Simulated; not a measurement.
# LaSe: a relaxation

Wanted: a converged relaxation for LaSe, and a check of what comes out. The structure is shown as the input types it.

Computed with an electronic-structure code (DFT, PBEsol, PAW with the program's default frozen-core files, scalar-relativistic; relaxation of cell and atoms, unless a step's input says otherwise).

**1. The starting structure**

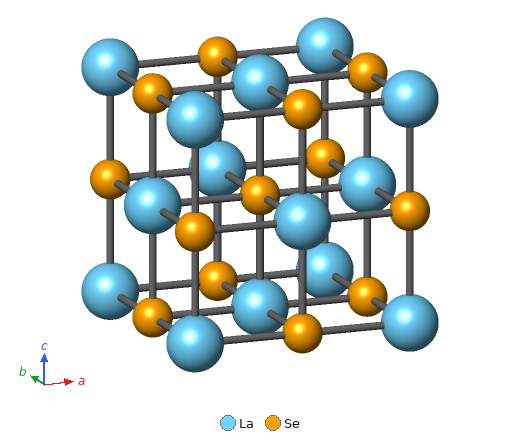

Start, viewed slightly off an axis; lanthanum blue, selenium orange. Atoms on the faces are drawn again on the opposite ones. The cell drawn here is the conventional one.

The input asks for a charge of +6 e on the cell.

As a file:

```cif
data_structure
_symmetry_space_group_name_H-M 'Fm-3m'
_symmetry_Int_Tables_number 225
_cell_length_a 6.0600
_cell_length_b 6.0600
_cell_length_c 6.0600
_cell_angle_alpha 90.000
_cell_angle_beta 90.000
_cell_angle_gamma 90.000
_cell_volume 222.55
loop_
_atom_site_label
_atom_site_type_symbol
_atom_site_symmetry_multiplicity
_atom_site_Wyckoff_symbol
_atom_site_fract_x
_atom_site_fract_y
_atom_site_fract_z
_atom_site_occupancy
La1 La 4 a 0.00000 0.00000 0.00000 1
Se1 Se 4 b 0.50000 0.00000 0.00000 1
```

**2. The run**

Input file input.yaml:

```yaml
crystal:
  lattice:
    - [0.0, 3.03, 3.03]
    - [3.03, 0.0, 3.03]
    - [3.03, 3.03, 0.0]
  atoms:
    - { symbol: La, position: [0.0, 0.0, 0.0] }
    - { symbol: Se, position: [0.5, 0.5, 0.5] }
kpoints:
  mp_grid: { grid: [10, 10, 10] }
scf:
  occupations: { method: fermi_dirac, width: 0.08 }
  max_iter: 80
hamiltonian:
  xc: pbesol
  pseudopotentials: { kind: paw }
relax:
  f_tol: 0.002
  max_steps: 80
  cell: {}
output:
  forces: true
  stress: true
total_charge: 6
```

On the command line:

```bash
$ dft run input.yaml --threads 1 --pin off --max-ram 3072MiB --backend cpu --events-out ev --progress --plain --runs-dir out
```

The log of the run, cut to the lines that bear on the results:

```text
[...]
Pseudopotentials: kind: paw
Pseudopotential: La, paw, valence charge 11, recommended cutoff 420 eV (normal), La.paw
Pseudopotential: Se, paw, valence charge 16, recommended cutoff 420 eV (normal), Se.paw
Functional definition: PBEsol
[...]
Crystal: 2 atoms, lattice volume = 55.636 Å³
Basis set: ecut = 420 eV, 1067 PW (Γ), exchange–correlation on 60×60×60 points (8 copies of the dense FFT grid, shifted against one another)
Bands: 15, of which v1, the nominal top of the filled ones, is band 11 counted from 1 (10 counted from 0)
Symmetry: 48 space group operations
Space group: Fm-3m (ITA 225), of the structure as read, at distance tolerance 3.8e-5 Å
k-points: 47 of 1000
[...]
SCF iter   1: F=—  HF=-11675.111196 eV  |F-HF|=—  |Δ(HF+E_count)|=         —  Δρ=4.14e-1  dr2=6.74e1  ethr=1.77e-3  ⟨swp⟩=8.2  Hψ=4863  notcnv=0
[...]
relax step   1: F+E_penalty+E_count = -11640.35220112 eV  Δ(F+E_penalty+E_count) = +0.000e0 eV  max|allowed force component| = 3.708e-29 eV/Å  Δτ_max = 0.0000 Å  P = +79.844 GPa  Ω = 55.636 Å³  (9 SCF iters, dr2 threshold 1.00e-7 eV, accepted)
[...]
relax step   4: F+E_penalty+E_count = -11610.76299630 eV  Δ(F+E_penalty+E_count) = +8.546e0 eV  max|allowed force component| = 1.183e-29 eV/Å  Δτ_max = 0.0000 Å  P = +20.280 GPa  Ω = 83.791 Å³  energy of the carried Pulay correction = -4.467e-4 eV  (8 SCF iters, dr2 threshold 2.00e-7 eV, accepted)
[...]
relax step  13: F+E_penalty+E_count = -11587.33133688 eV  Δ(F+E_penalty+E_count) = -5.801e-4 eV  max|allowed force component| = 2.432e-30 eV/Å  Δτ_max = 0.0000 Å  P = +0.004 GPa  Ω = 128.638 Å³  stress off target by 4.32e-3 GPa  SCF on the basis re-selected at this cell (its energy is not [...]
SCF converged after 7 iterations
Free energy (F): -11587.331337 eV
[...]
E sigma→0 (E₀):  -11587.223552 eV
Entropy (-TS):   -0.215569 eV (-107.785 meV/atom)
Fermi energy:    -5.176254 eV
[...]
--- Forces (eV/Å), atoms counted from 1 ---
  atom   1  La    -0.00000000    -0.00000000     0.00000000
  atom   2  Se    -0.00000000     0.00000000    -0.00000000
[...]
--- Stress (GPa, compression-positive) ---
        0.004324      -0.000000       0.000000
        0.000000       0.004324       0.000000
        0.000000       0.000000       0.004324
  P = ⅓ Tr σ = 0.0043 GPa (0.043 kbar)
--- Relaxed structure (11 steps of the walk, 11 accepted, 2 SCFs on fresh bases) ---
  F+E_penalty+E_count = -11587.33133688 eV   max|allowed force component| = 2.432e-30 eV/Å   (the final SCF, on the basis selected at the relaxed cell)
  cell:  # Å, volume = 128.6381 Å³
    - [-1.0933154115104814e-33, 4.006636368044489, 4.006636368044489]
    - [4.00663636804449, 1.950671467436175e-33, 4.006636368044489]
    - [4.00663636804449, 4.006636368044489, -6.431912001680508e-34]
  atoms:
    - { symbol: La, position: [-1.906861331075815e-34, 1.800924590460686e-34, 9.534306655376499e-35] }
    - { symbol: Se, position: [0.5, 0.5, 0.5] }
```

Run time: 45 s. Hardware: 1 thread of Intel Xeon Platinum 8488C (Sapphire Rapids), shared host; peak memory 0.51 GiB.

**3. Checking the result**

The program finished normally. Convergence says nothing about whether the input makes sense.

Look at the input: total_charge is 6. The net charge is not the one intended, so the run treats another number of electrons.

Run again and compare: delete total_charge (the default then holds).

**4. A check with that setting changed**

Besides the cure, the input differs in scf.max_iter, output requests.

Changes to input.yaml since step 2:

```diff
@@ -12,3 +12,2 @@
   occupations: { method: fermi_dirac, width: 0.08 }
-  max_iter: 80
 hamiltonian:
@@ -23,2 +22,5 @@
   stress: true
-total_charge: 6
+  write_density: true
+  write_potential: true
+  elf: true
+  volumetric_format: npy
```

On the command line:

```bash
$ dft run input.yaml --threads 1 --pin off --max-ram 3072MiB --backend cpu --events-out ev --progress --plain --runs-dir out
```

From the output:

```text
[...]
Basis set: ecut = 420 eV, 1067 PW (Γ), exchange–correlation on 60×60×60 points (8 copies of the dense FFT grid, shifted against one another)
[...]
k-points: 47 of 1000
[...]
SCF iter   1: F=—  HF=-11589.546583 eV  |F-HF|=—  |Δ(HF+E_count)|=         —  Δρ=2.25e-3  dr2=4.07e-3  ethr=1.77e-3  ⟨swp⟩=4.0  Hψ=3368  notcnv=0
preconditioner: auto → Kerker (q_TF=auto, 2.419 Å⁻¹)  [metal: Δε(μ)=0.036 eV  Ē_g=11.568 eV  σ=0.080 eV  W_gap=0.11  n_scr=14 (ndim 8)  ℏωp=19.3 eV  f_vac=0.000  D(μ)=1.31/eV (n_scr^D=8)]
SCF iter   2: F=—  HF=-11589.544839 eV  |F-HF|=—  |Δ(HF+E_count)|=   1.74e-3  Δρ=1.27e-3  dr2=1.22e-3  ethr=1.51e-5  ⟨swp⟩=2.7  Hψ=1899  notcnv=0
[...]
relax step   1: F+E_penalty+E_count = -11589.54460228 eV  Δ(F+E_penalty+E_count) = +0.000e0 eV  max|allowed force component| = 2.577e-29 eV/Å  Δτ_max = 0.0000 Å  P = -1.428 GPa  Ω = 55.636 Å³  (6 SCF iters, dr2 threshold 1.00e-7 eV, accepted)
[...]
Basis set: ecut = 420 eV, 1037 PW (Γ), exchange–correlation on 60×60×60 points (8 copies of the dense FFT grid, shifted against one another)
[...]
relax step   2: F+E_penalty+E_count = -11589.54374862 eV  Δ(F+E_penalty+E_count) = +8.537e-4 eV  max|allowed force component| = 7.659e-30 eV/Å  Δτ_max = 0.0000 Å  P = +1.685 GPa  Ω = 53.438 Å³  energy of the carried Pulay correction = +1.093e-4 eV  (6 SCF iter
[...]
relax step   3: F+E_penalty+E_count = -11589.54950148 eV  Δ(F+E_penalty+E_count) = -4.899e-3 eV  max|allowed force component| = 9.466e-30 eV/Å  Δτ_max = 0.0000 Å  P = -0.055 GPa  Ω = 54.606 Å³  energy of the carried Pulay correction = +5.069e-5 eV  (8 SCF iter
[...]
relax step   4: F+E_penalty+E_count = -11589.54951025 eV  Δ(F+E_penalty+E_count) = -8.764e-6 eV  max|allowed force component| = 2.892e-30 eV/Å  Δτ_max = 0.0000 Å  P = +0.002 GPa  Ω = 54.565 Å³  energy of the carried Pulay correction = +5.270e-5 eV  (4 SCF iter
[...]
SCF iter   4: F=—  HF=-11589.549456 eV  |F-HF|=—  |Δ(HF+E_count)|=  1.86e-10  Δρ=3.23e-7  dr2=6.29e-11  ethr=3.33e-12  ⟨swp⟩=2.4  Hψ=1243  notcnv=0
SCF iter   5: F=-11589.549456 eV  HF=-11589.549456 eV  |F-HF|=5.46e-12  |Δ(HF+E_count)|=  1.82e-12  Δρ=8.27e-8  dr2=4.84e-12  ethr=1.00e-12  ⟨swp⟩=5.7  Hψ=3708  notcnv=0
[...]
relax step   5: F+E_penalty+E_count = -11589.54945649 eV  Δ(F+E_penalty+E_count) = +5.376e-5 eV  max|allowed force component| = 1.775e-30 eV/Å  Δτ_max = 0.0000 Å  P = +0.002 GPa  Ω = 54.565 Å³  stress off target by 2.10e-3 GPa  SCF on the basis re-selected at 
[...]
SCF converged after 5 iterations
Free energy (F): -11589.549456 eV
[...]
E sigma→0 (E₀):  -11589.536051 eV
[...]
Fermi energy:    12.295361 eV
[...]
  P = ⅓ Tr σ = 0.0021 GPa (0.021 kbar)
[...]
--- Relaxed structure (4 steps of the walk, 3 accepted, 1 SCFs on fresh bases) ---
[...]
```

Wall time 9.2 s (1 thread of Intel Xeon Platinum 8488C (Sapphire Rapids), shared host); peak memory 0.44 GiB.

Axes a, b and c in the maps are those of this run's conventional cell (a, b, c = 6.021, 6.021, 6.021 Å).

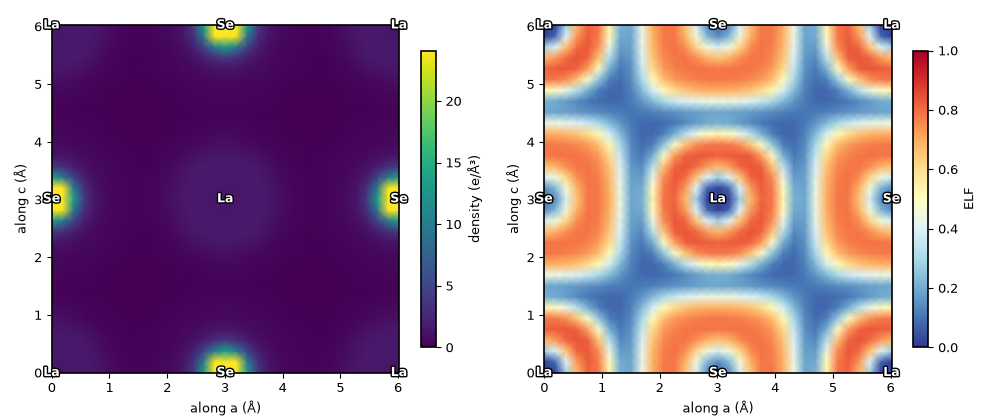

Density (left) and ELF (right) in a lattice plane of the grid's cell (edges 6.02 and 6.02 Å, at 0.000 of the third edge), which holds La and Se. Only atoms in the plane are labelled; the density scale stops at 24.09 e/Å³. Both are smooth fields of the valence electrons: close to the nuclei they are not physical.

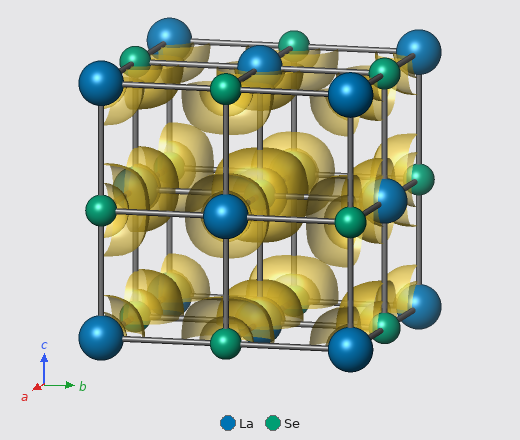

Surface of ELF = 0.73, drawn in one cell.

The highest ELF values outside the cores: 0.79 in the shell around Se, 0.9 Å from Se.

```
       run     ending   energy change  pressure (GPa)  gap (eV)  force (eV/Å)  cycles   time
 first try  converged  not comparable             0.0      0.00          0.00      99   45 s
second try  converged               -             0.0      0.00          0.00      29  9.2 s
```

**5. What came out**

```
                           quantity                      value
                          first try                  converged
                 fault in the input               wrong charge
                         second try                  converged
energy (zero set by the potentials)             -11589.5495 eV
                           pressure                   0.00 GPa
                    gap on the mesh  none (metal on this mesh)
                      largest force                 0.000 eV/Å
```

In words: Both runs converge, but their results differ; on mending, the final volume goes from 128.64 to 54.56 Å³. Only the second answers the question as it was meant.
